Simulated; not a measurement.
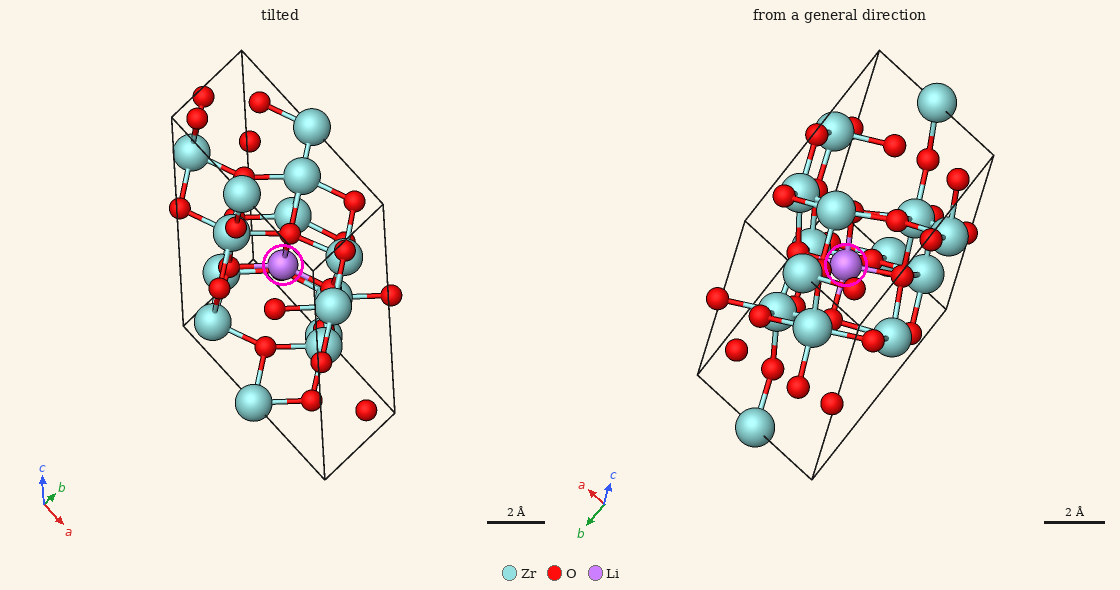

The image is a ball-and-stick drawing of a crystal, viewed slightly off an axis and from a general direction. The supercell is drawn as a box. The host is ZrO₂, in a cell of 30 sites, and the cell carries a charge of +1. A ring marks the defect's site.

Describe the defect.

An interstitial lithium atom. It is bonded to four O at about 1.9 Å. Some metal-metal contacts may not be counted.

The atoms were relaxed in the host's cell with DFT PBE, scalar-relativistic, plane waves, PAW.

Timing: the PBE relaxation behind this (31 atoms in its input) took 19 s of wall time on 4 threads of AMD EPYC 9R45 (Zen 5), with a peak memory of 1.6 GiB. The machine was shared with other jobs. The program was a development build.
